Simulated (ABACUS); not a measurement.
# TaP (I4_1md) in ABACUS: reference runs, part 2 of 2

ABACUS 3.10.1. The steps go on from the part before.

## 3. Single point, PBE (atoms moved at random, drawn with an rms of 0.05 Å)

File INPUT:

```
INPUT_PARAMETERS
suffix              TaP
calculation         scf
basis_type          pw
pseudo_dir          ./
symmetry            1
dft_functional      pbe
ecutwfc             58
pseudo_rcut         10
nspin               1
nbands              22
ks_solver           dav
smearing_method     fd
smearing_sigma      0.00367493
scf_thr             1e-08
scf_nmax            100
mixing_type         broyden
mixing_beta         0.7
cal_force           1
cal_stress          1
out_chg             1
out_pot             2
out_elf             1
```

File STRU:

```
ATOMIC_SPECIES
Ta 180.9479 Ta.upf
P 30.9738 P.upf

LATTICE_CONSTANT
1.8897261246

LATTICE_VECTORS
-1.6624996000 1.6624996000 5.7006965200
1.6624996000 -1.6624996000 5.7006965200
1.6624996000 1.6624996000 -5.7006965200

ATOMIC_POSITIONS
Direct

Ta
0.0
2
0.7402980000 0.7619450000 0.0013330000 1 1 1
0.4991770000 1.0035280000 0.4993320000 1 1 1

P
0.0
2
0.1601100000 0.1675280000 -0.0022820000 1 1 1
0.9033160000 0.4075940000 0.4811620000 1 1 1
```

File KPT:

```
K_POINTS
0
Gamma
11 11 11 0 0 0
```

Potentials or basis: PseudoDojo NC SR 0.4.1 PBE standard, plane waves.

Started as:

```bash
> OMP_NUM_THREADS=1 mpirun -np 4 abacus > log
```

running log:

```text
ABACUS v3.10.1

               Atomic-orbital Based Ab-initio Computation at UStc

 ------------------------------------------------------------------------------------

 READING GENERAL INFORMATION
                           global_out_dir = OUT.TaP/
                           global_in_card = INPUT
                               pseudo_dir = ./
                              orbital_dir =
                                    DSIZE = 4
                                    GSIZE = 1

 READING UNITCELL INFORMATION
                                    ntype = 2
                  lattice constant (Bohr) = 1.88973
              lattice constant (Angstrom) = 1

 READING ATOM TYPE 1
                               atom label = Ta
                      L=0, number of zeta = 1
                      L=1, number of zeta = 1
                      L=2, number of zeta = 1
             number of atom for this type = 2

 READING ATOM TYPE 2
                               atom label = P
                      L=0, number of zeta = 1
                      L=1, number of zeta = 1
                      L=2, number of zeta = 1
             number of atom for this type = 2

                        TOTAL ATOM NUMBER = 4
DIRECT COORDINATES
    atom                   x                   y                   z     mag                  vx                  vy                  vz
taud_Ta1            0.7402980000        0.7619450000        0.0013330000  0.0000        0.0000000000        0.0000000000        0.0000000000
taud_Ta2            0.4991770000        0.0035280000        0.4993320000  0.0000        0.0000000000        0.0000000000        0.0000000000
taud_P1            0.1601100000        0.1675280000        0.9977180000  0.0000        0.0000000000        0.0000000000        0.0000000000
taud_P2            0.9033160000        0.4075940000        0.4811620000  0.0000        0.0000000000        0.0000000000        0.0000000000

                          Volume (Bohr^3) = 425.312
                             Volume (A^3) = 63.0247

 Lattice vectors: (Cartesian coordinate: in unit of a_0)
              -1.6625             +1.6625             +5.7007
              +1.6625             -1.6625             +5.7007
              +1.6625             +1.6625             -5.7007
 Reciprocal vectors: (Cartesian coordinate: in unit of 2 pi/a_0)
                   +0           +0.300752          +0.0877086
            +0.300752                  +0          +0.0877086
            +0.300752           +0.300752                  +0
 The esolver type has been set to : ksdft_pw

                PAO radial cut off (Bohr) = 10

 Read in pseudopotential file is Ta.upf
                     pseudopotential type = NC
          exchange-correlation functional = PBE
                 nonlocal core correction = 1
                        valence electrons = 13
                                     lmax = 3
                           number of zeta = 4
                     number of projectors = 8
                           L of projector = 0
                           L of projector = 0
                           L of projector = 1
                           L of projector = 1
                           L of projector = 2
                           L of projector = 2
                           L of projector = 3
                           L of projector = 3
                PAO radial cut off (Bohr) = 10

 Read in pseudopotential file is P.upf
                     pseudopotential type = NC
          exchange-correlation functional = PBE
                 nonlocal core correction = 1
                        valence electrons = 5
                                     lmax = 2
                           number of zeta = 2
                     number of projectors = 6
                           L of projector = 0
                           L of projector = 0
                           L of projector = 1
                           L of projector = 1
                           L of projector = 2
                           L of projector = 2
     initial pseudo atomic orbital number = 28

[... 132 lines left out ...]
       minimum distributed K point number = 666
[... stars of the k points ...]

[... K-POINTS CARTESIAN COORDINATES: 666 rows ...]

[... K-POINTS DIRECT COORDINATES: 666 rows ...]

 SETUP PLANE WAVES FOR WAVE FUNCTIONS
     energy cutoff for wavefunc (unit:Ry) = 58
              fft grid for wave functions = [ 60, 60, 60 ]
                    number of plane waves = 5095
                         number of sticks = 607

 PARALLEL PW FOR WAVE FUNCTIONS
     PROC   COLUMNS(POT)             PW
        1            152           1274
        2            152           1274
        3            152           1274
        4            151           1273
 --------------- sum -------------------
        4            607           5095

 SETUP NONLOCAL PSEUDOPOTENTIALS IN PLANE WAVE BASIS
 Ta non-local projectors:
 projector 1 L=0
 projector 2 L=0
 projector 3 L=1
 projector 4 L=1
 projector 5 L=2
 projector 6 L=2
 projector 7 L=3
 projector 8 L=3
 P non-local projectors:
 projector 1 L=0
 projector 2 L=0
 projector 3 L=1
 projector 4 L=1
 projector 5 L=2
 projector 6 L=2
      TOTAL NUMBER OF NONLOCAL PROJECTORS = 100

 Init Non-Local PseudoPotential table :
 Init Non-Local-Pseudopotential done.

                                     npwx = 803

 Make real space PAO into reciprocal space.
       max mesh points in Pseudopotential = 1001
     dq(describe PAO in reciprocal space) = 0.01
                                    max q = 918

 number of pseudo atomic orbitals for Ta is 4
WARNING: norm of atomic wavefunction # 3 of atomic type Ta is 0.999937, renormalized
WARNING: norm of atomic wavefunction # 4 of atomic type Ta is 0.999865, renormalized

 number of pseudo atomic orbitals for P is 2
WARNING: norm of atomic wavefunction # 2 of atomic type P is 0.999977, renormalized

 -------------------------------------------
 SELF-CONSISTENT
 -------------------------------------------
                                 init_chg = atomic

 PW ALGORITHM --------------- ION=   1  ELEC=   1--------------------------------
 Notice: Threshold on eigenvalues was too large.
 hsover_error=0.36 > DRHO=0.130929
 Origin diag ethr = 0.01
 New diag ethr = 0.000363691

 Density error is 0.132615057511
                          Error Threshold = 0.000363691471541
----------------------------------------------------------
     Energy           Rydberg                 eV
----------------------------------------------------------
 E_KohnSham     -288.3502440869      -3923.2063392730
 E_Harris       -291.1342131355      -3961.0841813890
 E_Fermi        1.1917428827         16.2144937555
----------------------------------------------------------
[... 75 lines left out ...]
 Density error is 1.11228096929e-09
                          Error Threshold = 6.44784456951e-11
----------------------------------------------------------
     Energy           Rydberg                 eV
----------------------------------------------------------
 E_KohnSham     -288.3917595902      -3923.7711866726
 E_KS(sigma->0) -288.3916141187      -3923.7692074312
 E_Harris       -288.3918776737      -3923.7727932816
 E_band         -15.8055098189       -215.0449933318
 E_one_elec     -41.9007227069       -570.0885791321
 E_Hartree      38.1253043177        518.7213767046
 E_xc           -67.7559808797       -921.8674135428
 E_Ewald        -216.8600693782      -2950.5326122193
 E_entropy(-TS) -0.0002909430        -0.0039584829
 E_descf        0.0000000000         0.0000000000
 E_exx          0.0000000000         0.0000000000
 E_Fermi        1.1695644984         15.9127413572
----------------------------------------------------------

 charge density convergence is achieved
 final etot is -3923.7711867 eV
 EFERMI = 15.912741357 eV
The vacuum level is 8.6069184995 eV

 STATE ENERGY(eV) AND OCCUPATIONS    NSPIN == 1
 1/666 kpoint (Cartesian) = 0.0000 0.0000 0.0000 (787 pws)
       1       -52.1713     0.00150263
       2       -52.1542     0.00150263
       3       -18.8363     0.00150263
       4       -18.6870     0.00150263
       5       -18.6772     0.00150263
       6       -18.5400     0.00150263
[... 134 lines left out ...]
      21        18.4439    3.10944e-25
      22        18.8112    2.00332e-28

[... levels at 660 further k points ...]

------------------------------------------------------------------------------------------
 TOTAL-FORCE (eV/Angstrom)
------------------------------------------------------------------------------------------
                       Ta1        -0.6786679711         0.2081320606        -0.3309568908
                       Ta2        -0.1474636448        -0.3680239319        -0.6222564870
                        P1         0.2239398327        -0.1145041170         0.4645231037
                        P2         0.6021917832         0.2743959884         0.4886902742
------------------------------------------------------------------------------------------

----------------------------------------------------------------
 TOTAL-STRESS (KBAR)
----------------------------------------------------------------
        15.3362547705         0.5246709602         4.0702101591
         0.5246709602        18.4273305884         1.9296815955
         4.0702101591         1.9296815955        27.9684452962
----------------------------------------------------------------
 TOTAL-PRESSURE: 20.577344 KBAR

 --------------------------------------------
 !FINAL_ETOT_IS -3923.7711866726372136 eV
 --------------------------------------------
```

Hardware: 4 MPI ranks of AMD EPYC 9R14 (Zen 4), shared host.

What came out:

| Quantity | Value |
| --- | --- |
| Free energy | -3923.7712 eV |
| Pressure | 2.1 GPa |
| Largest force | 0.823 eV/Å |
| Band gap on the k mesh | none (metal or under the smearing width) |

Forces on the atoms (eV/Å):
```
Ta  -0.679  0.208 -0.331
Ta  -0.147 -0.368 -0.622
P    0.224 -0.115  0.465
P    0.602  0.274  0.489
```

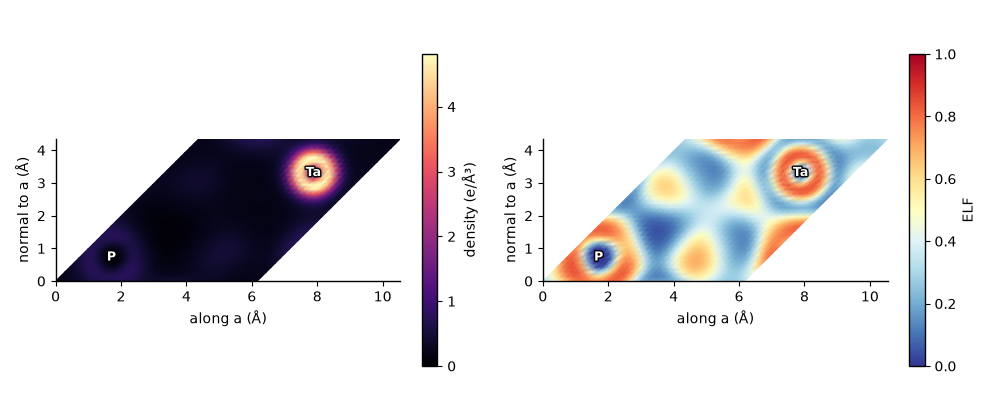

Density (left) and ELF (right) in the ab plane at z = 0.001 (fractional), which holds Ta and P. Only atoms in the plane are labelled. Both are smooth pseudo-fields of the valence electrons: close to the nuclei they are not physical.

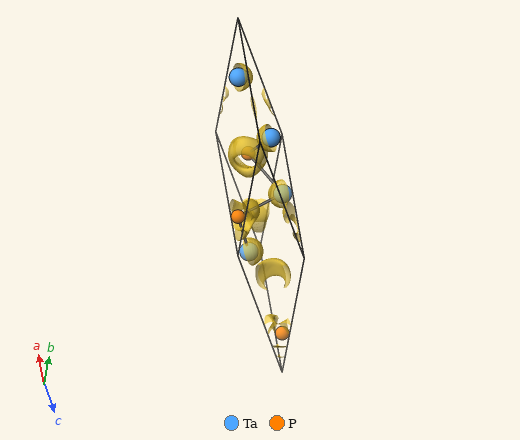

Surface of ELF = 0.77, just under the lower of the main maxima, in one cell; it is cut at the cell's faces.

Maxima of ELF: 0.85 beside P, off the lines to its neighbours, 0.8 Å from P; 0.83 on the P–Ta line, 0.8 Å from P; 0.60 between the atoms, 1.8 Å from Ta.

Caveat: there are fewer bands than atomic start orbitals, so a level may be missed at k points of high symmetry. The run has no spin-orbit coupling, so splittings on Ta are missing.
